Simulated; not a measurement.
**Run report: Ti$_{18}$B, nudged elastic band (part 3 of 3)**

The same run, continued: Ti$_{18}$B (defect cell, 19 atoms in the cell); DFT PBE, scalar-relativistic, plane waves, PAW, no spin polarisation; cutoff 420 eV, 4×4×4 k-mesh, Gaussian smearing of 0.1 eV. The structure derives from a Materials Project entry. It belongs to a series of runs on one base structure; here: climbing-image band for the jump of B by 2.29 A.

Geometry of the input (Å; fractional positions):
```
2.2898  -3.9660  5.6643
2.2898  3.9660  5.6643
-4.5795  0.0000  5.6643
Ti 0.3408  0.3286  0.3286
Ti 0.5021  0.4978  0.4978
Ti 0.6667  0.6667  0.6667
Ti 0.8312  0.8355  0.8355
Ti 0.9926  0.0047  0.0048
Ti 0.1667  0.1667  0.1667
Ti 0.7562  0.4387  0.0717
Ti 0.9255  0.5809  0.2503
Ti 0.0911  0.7454  0.4171
Ti 0.2423  0.9162  0.5880
Ti 0.4079  0.0830  0.7524
Ti 0.5771  0.2616  0.8946
Ti 0.0911  0.4171  0.7454
Ti 0.2423  0.5879  0.9163
Ti 0.4078  0.7524  0.0831
Ti 0.5771  0.8946  0.2616
Ti 0.7563  0.0717  0.4387
Ti 0.9255  0.2503  0.5809
B  0.6667  0.1667  0.1667
```

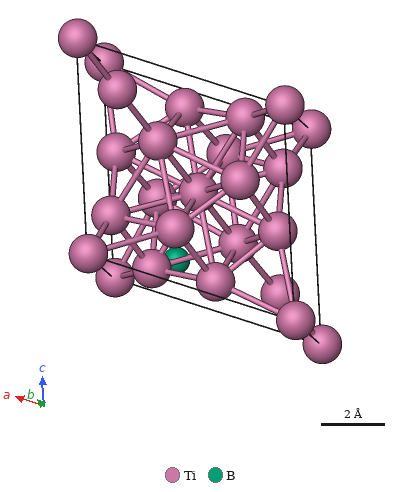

*The input geometry (ball-and-stick view of the cell of the calculation, seen at an oblique angle). An atom can appear more than once, as a periodic image.*

Output, continued:
```
--- NEB band (7 images, 11 band iterations, 401 SCF iterations) ---
  forward barrier  = 1.140501 eV
  backward barrier = 1.140501 eV
  lagrangian_above_aufbau_ev (what the smearing adds, to first order; not taken off the barriers): saddle image -0.051581 eV, end points -0.051433 and -0.051433 eV
  climbing image's point = of an order that was not read
  energies are F+E_penalty+E_count in eV, relative to image 0
  image     s (Å)  Δ vs image 0  max|band force component| (eV/Å)
      0    0.0000      0.000000                                 —
      1    0.5597      0.348847                          9.926e-3
      2    1.1194      0.973388                          2.605e-2
  *   3    1.6792      1.140501                          2.029e-2
      4    2.2390      0.973332                          2.614e-2
      5    2.7988      0.348694                          9.934e-3
      6    3.3586     -0.000000                                 —
  climbing-image geometry (image 3):
  cell:  # Å, volume = 308.6346 Å³
    - [2.2897681504, -3.9659947741, 5.6643452958]
    - [2.2897681504, 3.9659947741, 5.6643452958]
    - [-4.5795363009, 0.0, 5.6643452958]
  atoms:
    - { symbol: Ti, position: [0.3110019517348639, 0.3556779634120655, 0.3288474744697617] }
    - { symbol: Ti, position: [0.48917174024442434, 0.5108078809136087, 0.5000065180925937] }
    - { symbol: Ti, position: [0.6443051799588283, 0.6889808071888426, 0.6711632649381152] }
    - { symbol: Ti, position: [0.8313674144500881, 0.8431381388208936, 0.8286529092155918] }
    - { symbol: Ti, position: [1.071213319182648, -0.07122007503522026, 1.1299759682392718e-5] }
    - { symbol: Ti, position: [0.15685553347759526, 0.16861599709536843, 0.17136162858669157] }
    - { symbol: Ti, position: [0.7257321413509022, 0.4598466324813465, 0.09126168139469731] }
    - { symbol: Ti, position: [0.9051892845538756, 0.5752159425711664, 0.2728156027869869] }
    - { symbol: Ti, position: [0.07701161978168819, 0.7445144058411457, 0.43334913137718595] }
    - { symbol: Ti, position: [0.2554763745979313, 0.9229826676620296, 0.5666740251671734] }
    - { symbol: Ti, position: [0.424779979795867, 0.09480076769530532, 0.7272044030094664] }
    - { symbol: Ti, position: [0.5401430396705129, 0.2742627616652243, 0.9087548132637877] }
    - { symbol: Ti, position: [0.0685920562047353, 0.39895912379446097, 0.7656878801309843] }
    - { symbol: Ti, position: [0.23554291602570132, 0.5776918510117165, 0.9110571995714457] }
    - { symbol: Ti, position: [0.4223022033115598, 0.7644474954724367, 0.08896541756385984] }
    - { symbol: Ti, position: [0.6010314839562667, 0.9314064083361956, 0.23433401088353267] }
    - { symbol: Ti, position: [0.7621001370688978, 0.08740560704064981, 0.40104249452828167] }
    - { symbol: Ti, position: [0.9125869402113531, 0.23789634261159615, 0.5989785452032373] }
    - { symbol: B, position: [0.81538902162226, 0.18459958362116624, 9.06065692352076e-6] }
```

The last band as extended XYZ (Å, eV, eV/Å):
```
19
Lattice="2.2898 -3.9660 5.6643 2.2898 3.9660 5.6643 -4.5795 0.0000 5.6643" Properties=species:S:1:pos:R:3:forces:R:3 image=0 energy=-45149.79960
Ti    0.0278   -0.0483    5.6530   -0.0003  -0.0003  -0.0016
Ti    0.0098   -0.0170    8.4840    0.0010  -0.0020  -0.0013
Ti    0.0000   -0.0001   11.3287   -0.0002   0.0003   0.0004
Ti   -0.0098    0.0170   14.1732   -0.0014   0.0023   0.0037
Ti    2.2617   -3.9178    5.6759    0.0000   0.0010   0.0007
Ti    0.0000    0.0001    2.8322   -0.0003  -0.0002   0.0008
Ti    2.4076   -1.2593    7.1749    0.0023   0.0006   0.0021
Ti    2.3031   -1.3666    9.9504    0.0001   0.0016  -0.0011
Ti    0.0049    2.5951    7.1008    0.0002   0.0015   0.0020
Ti   -0.0399    2.6728    9.8924    0.0014  -0.0004  -0.0022
Ti   -2.3218   -1.2882    7.0428    0.0019  -0.0003   0.0005
Ti   -2.1767   -1.2510    9.8182    0.0021   0.0007  -0.0022
Ti   -2.2502    1.2930    7.1008   -0.0008   0.0010   0.0017
Ti   -2.2951    1.3709    9.8925    0.0003  -0.0010  -0.0026
Ti    2.2763    1.3668    7.0428   -0.0005  -0.0023   0.0008
Ti    2.1717    1.2595    9.8182   -0.0020  -0.0010  -0.0020
Ti   -0.1132   -2.7148    7.1750   -0.0021  -0.0017   0.0017
Ti    0.0318   -2.6779    9.9505   -0.0015   0.0005  -0.0012
B     1.1448   -1.9830    5.6644    0.0000  -0.0004  -0.0001
19
Lattice="2.2898 -3.9660 5.6643 2.2898 3.9660 5.6643 -4.5795 0.0000 5.6643" Properties=species:S:1:pos:R:3:forces:R:3 image=1 energy=-45149.45076
Ti    0.1116   -0.0897    5.6529    0.1195  -0.3147   0.0235
Ti   -0.0005    0.0534    8.4843    0.0420  -0.0426  -0.0144
Ti   -0.0423    0.0857   11.3319    0.0366  -0.1297  -0.0134
Ti    0.0221    0.0335   14.1574   -0.0006  -0.0015   0.0228
Ti    2.3148   -4.1674    5.6545    0.0446   0.4561   0.0202
Ti   -0.0080    0.0201    2.8294    0.0819  -0.0348   0.0202
Ti    2.3969   -1.1588    7.2582    0.1344  -0.1799  -0.0692
Ti    2.2111   -1.3659    9.9612    0.1363  -0.0332   0.0153
Ti   -0.0680    2.6119    7.0866    0.0850  -0.0203  -0.0186
Ti    0.0263    2.6694    9.8792   -0.0743   0.0141  -0.0087
Ti   -2.2413   -1.2756    7.0447   -0.0904   0.0251  -0.0244
Ti   -2.1848   -1.2005    9.7721    0.1366  -0.1557   0.0468
Ti   -2.3286    1.3183    7.0368    0.2298  -0.0169   0.0945
Ti   -2.3267    1.3884    9.8257    0.0234   0.0363   0.1174
Ti    2.2617    1.4006    7.1241   -0.0218   0.0226  -0.1481
Ti    2.2674    1.2737    9.8895   -0.1421  -0.0156  -0.1434
Ti   -0.0368   -2.6872    7.1555   -0.1298  -0.0133   0.0779
Ti   -0.0112   -2.6777    9.9240    0.1769   0.0076   0.0246
B     1.4509   -2.1808    5.7021   -0.7879   0.3964  -0.0228
19
Lattice="2.2898 -3.9660 5.6643 2.2898 3.9660 5.6643 -4.5795 0.0000 5.6643" Properties=species:S:1:pos:R:3:forces:R:3 image=2 energy=-45148.82622
Ti    0.0803    0.0547    5.6445    0.1070  -0.1696   0.0291
Ti   -0.0017    0.0758    8.4925    0.0202  -0.0050   0.0148
Ti   -0.0392    0.1458   11.3396    0.0052  -0.0408  -0.0037
Ti    0.0437    0.0329   14.1485    0.0349  -0.0228  -0.0318
Ti    2.3130   -4.3782    5.6442    0.0586   0.2062  -0.0405
Ti   -0.0275    0.0351    2.8210    0.0398  -0.0129   0.0161
Ti    2.3536   -1.0742    7.2906    0.1079  -0.0136   0.0856
Ti    2.1667   -1.3511    9.9557    0.0654  -0.0597   0.0284
Ti   -0.0899    2.6202    7.0961    0.0436  -0.0401  -0.0209
Ti    0.0803    2.6602    9.8799    0.0000   0.0101  -0.0152
Ti   -2.1780   -1.2892    7.0549   -0.0240   0.0249  -0.0198
Ti   -2.2280   -1.1308    9.7476    0.1207  -0.1160  -0.0363
Ti   -2.4127    1.3259    6.9918    0.0666   0.0159   0.0026
Ti   -2.3161    1.3747    9.7735    0.0190   0.0375   0.0023
Ti    2.2932    1.3914    7.1889    0.0055   0.0446  -0.0556
Ti    2.3534    1.2805    9.9542   -0.0875  -0.0476  -0.0841
Ti    0.0431   -2.6807    7.1175   -0.0604  -0.0022   0.0327
Ti   -0.0723   -2.6782    9.9117    0.0711   0.0047  -0.0021
B     1.8344   -2.3634    5.7172   -0.5935   0.1866   0.0985
19
Lattice="2.2898 -3.9660 5.6643 2.2898 3.9660 5.6643 -4.5795 0.0000 5.6643" Properties=species:S:1:pos:R:3:forces:R:3 image=3 energy=-45148.65910
Ti    0.0206    0.1772    5.6390   -0.0084  -0.0021   0.0087
Ti   -0.0001    0.0858    8.4964    0.0001   0.0056   0.0005
Ti   -0.0207    0.1772   11.3539    0.0083  -0.0021  -0.0076
Ti    0.0394    0.0467   14.1788   -0.0073   0.0024  -0.0025
Ti    2.2897   -4.5309    5.6644    0.0000  -0.0178   0.0000
Ti   -0.0395    0.0466    2.8142    0.0073   0.0026   0.0031
Ti    2.2968   -1.0545    7.2325   -0.0047   0.0191   0.0106
Ti    2.1404   -1.3087    9.9308    0.0144   0.0050   0.0009
Ti   -0.1034    2.6473    7.1080   -0.0076  -0.0003  -0.0009
Ti    0.1033    2.6473    9.8850    0.0077  -0.0003   0.0004
Ti   -2.1405   -1.3087    7.0622   -0.0145   0.0049  -0.0014
Ti   -2.2969   -1.0545    9.7606    0.0047   0.0192  -0.0108
Ti   -2.4359    1.3102    6.9855    0.0203  -0.0134   0.0020
Ti   -2.3101    1.3570    9.7670    0.0024  -0.0132  -0.0036
Ti    2.3100    1.3569    7.2261   -0.0023  -0.0133   0.0033
Ti    2.4358    1.3103   10.0076   -0.0202  -0.0135  -0.0023
Ti    0.1086   -2.6758    7.0835    0.0096   0.0028  -0.0053
Ti   -0.1087   -2.6758    9.9096   -0.0097   0.0028   0.0051
B     2.2897   -2.5017    5.6643    0.0000   0.0116   0.0000
19
Lattice="2.2898 -3.9660 5.6643 2.2898 3.9660 5.6643 -4.5795 0.0000 5.6643" Properties=species:S:1:pos:R:3:forces:R:3 image=4 energy=-45148.82627
Ti    0.0391    0.1459    5.6534   -0.0053  -0.0409   0.0039
Ti    0.0016    0.0759    8.5005   -0.0202  -0.0050  -0.0148
Ti   -0.0804    0.0547   11.3485   -0.1069  -0.1697  -0.0290
Ti    0.0274    0.0351   14.1721   -0.0401  -0.0129  -0.0161
Ti    2.2664   -4.3781    5.6845   -0.0586   0.2063   0.0405
Ti   -0.0439    0.0329    2.8445   -0.0346  -0.0228   0.0319
Ti    2.2278   -1.1308    7.2454   -0.1207  -0.1159   0.0362
Ti    2.1778   -1.2891    9.9382    0.0240   0.0250   0.0198
Ti   -0.0805    2.6603    7.1132    0.0001   0.0101   0.0149
Ti    0.0897    2.6202    9.8969   -0.0436  -0.0400   0.0211
Ti   -2.1669   -1.3511    7.0374   -0.0653  -0.0597  -0.0284
Ti   -2.3538   -1.0741    9.7024   -0.1080  -0.0136  -0.0855
Ti   -2.3535    1.2805    7.0388    0.0875  -0.0477   0.0842
Ti   -2.2933    1.3915    9.8041   -0.0055   0.0445   0.0554
Ti    2.3159    1.3747    7.2195   -0.0190   0.0375  -0.0020
Ti    2.4126    1.3260   10.0013   -0.0666   0.0159  -0.0028
Ti    0.0722   -2.6782    7.0814   -0.0712   0.0047   0.0020
Ti   -0.0433   -2.6807    9.8755    0.0604  -0.0022  -0.0327
B     2.7450   -2.3633    5.6115    0.5936   0.1866  -0.0986
19
Lattice="2.2898 -3.9660 5.6643 2.2898 3.9660 5.6643 -4.5795 0.0000 5.6643" Properties=species:S:1:pos:R:3:forces:R:3 image=5 energy=-45149.45091
Ti    0.0422    0.0857    5.6611   -0.0367  -0.1297   0.0134
Ti    0.0004    0.0534    8.5087   -0.0420  -0.0426   0.0144
Ti   -0.1118   -0.0897   11.3402   -0.1193  -0.3146  -0.0235
Ti    0.0079    0.0201   14.1637   -0.0821  -0.0348  -0.0203
Ti    2.2646   -4.1673    5.6742   -0.0445   0.4561  -0.0203
Ti   -0.0223    0.0335    2.8356    0.0007  -0.0015  -0.0228
Ti    2.1847   -1.2004    7.2209   -0.1365  -0.1557  -0.0468
Ti    2.2412   -1.2756    9.9483    0.0904   0.0251   0.0244
Ti   -0.0264    2.6695    7.1139    0.0742   0.0141   0.0086
Ti    0.0679    2.6119    9.9064   -0.0850  -0.0203   0.0187
Ti   -2.2113   -1.3659    7.0318   -0.1363  -0.0332  -0.0153
Ti   -2.3971   -1.1588    9.7348   -0.1344  -0.1798   0.0693
Ti   -2.2675    1.2737    7.1036    0.1421  -0.0156   0.1434
Ti   -2.2618    1.4007    9.8690    0.0218   0.0225   0.1481
Ti    2.3265    1.3884    7.1673   -0.0233   0.0363  -0.1173
Ti    2.3285    1.3184    9.9563   -0.2298  -0.0169  -0.0945
Ti    0.0111   -2.6776    7.0690   -0.1769   0.0076  -0.0246
Ti    0.0367   -2.6871    9.8376    0.1298  -0.0133  -0.0779
B     3.1285   -2.1807    5.6266    0.7878   0.3963   0.0228
19
Lattice="2.2898 -3.9660 5.6643 2.2898 3.9660 5.6643 -4.5795 0.0000 5.6643" Properties=species:S:1:pos:R:3:forces:R:3 image=6 energy=-45149.79960
Ti   -0.0001   -0.0001    5.6644    0.0002   0.0003  -0.0004
Ti   -0.0098   -0.0170    8.5090   -0.0012  -0.0019   0.0013
Ti   -0.0279   -0.0482   11.3401   -0.0004   0.0001   0.0016
Ti    0.0001    0.0001   14.1609   -0.0004   0.0002  -0.0008
Ti    2.3175   -3.9176    5.6528    0.0009   0.0005  -0.0007
Ti    0.0098    0.0170    2.8198    0.0013   0.0024  -0.0037
Ti    2.1766   -1.2510    7.1749   -0.0019   0.0013   0.0020
Ti    2.3218   -1.2879    9.9503   -0.0023  -0.0007  -0.0008
Ti    0.0397    2.6730    7.1005   -0.0007  -0.0007   0.0026
Ti   -0.0053    2.5952    9.8922    0.0005   0.0012  -0.0017
Ti   -2.3032   -1.3665    7.0426   -0.0004   0.0016   0.0012
Ti   -2.4077   -1.2594    9.8180   -0.0025   0.0010  -0.0017
Ti   -2.1718    1.2596    7.1749    0.0017  -0.0014   0.0022
Ti   -2.2765    1.3667    9.9502    0.0007  -0.0018  -0.0005
Ti    2.2948    1.3710    7.1006    0.0004  -0.0014   0.0022
Ti    2.2499    1.2933    9.8923    0.0014   0.0006  -0.0020
Ti   -0.0319   -2.6778    7.0427    0.0014   0.0007   0.0011
Ti    0.1132   -2.7147    9.8181    0.0016  -0.0017  -0.0021
B     3.4347   -1.9829    5.6643   -0.0004  -0.0002   0.0001
```

Summary:

```tsv
quantity	value
outcome	converged
highest image above the start	1.141 eV
highest image above the end	1.141 eV
electrons treated	219
hardware	4 threads of Intel Xeon (Granite Rapids), 12 GiB of memory available, shared host
wall time	22 min (CPU time 58 min)
peak memory	5.3 GiB
```

Notes:

The order of the saddle point was not checked.
